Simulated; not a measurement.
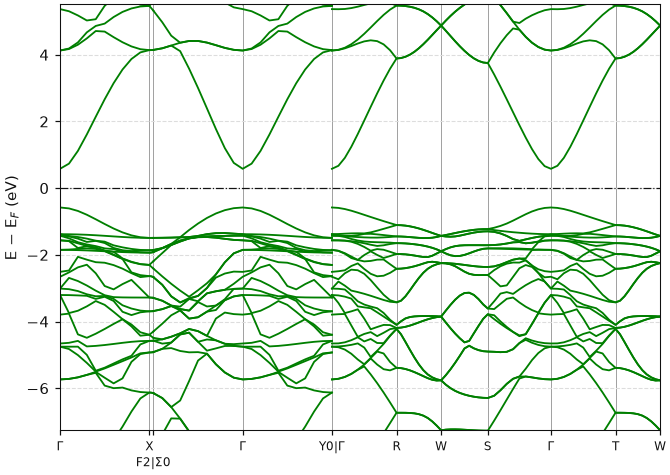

Band structure. Energies are counted from the Fermi level.

Which system does the plot belong to?
A. SnO₂, space group Imma, 12 atoms in the cell; LDA
B. SiGe, space group P1 (No. 1), 24 atoms in the cell; PBE
C. P₂W, space group Cmc2_1 (No. 36), 6 atoms in the cell; PBEsol

Answer. A. The bands leave a gap. The gap along this path is 1.16 eV and direct: both edges lie at Γ. The top valence level at Γ is a single band, not degenerate (spin aside). The top valence band spans 0.9 eV and the lowest conduction band 4.3 eV.

Method: DFT LDA, scalar-relativistic, plane waves, PAW, no spin polarisation, 6×6×6 k mesh.

Timing: 3 timed runs behind this (inputs of 6 to 24 atoms) took 57 s to 2.7 min of wall time each, on 2 to 4 threads of various AMD EPYC and Intel Xeon processors. The hosts were shared, and the program was a development build.
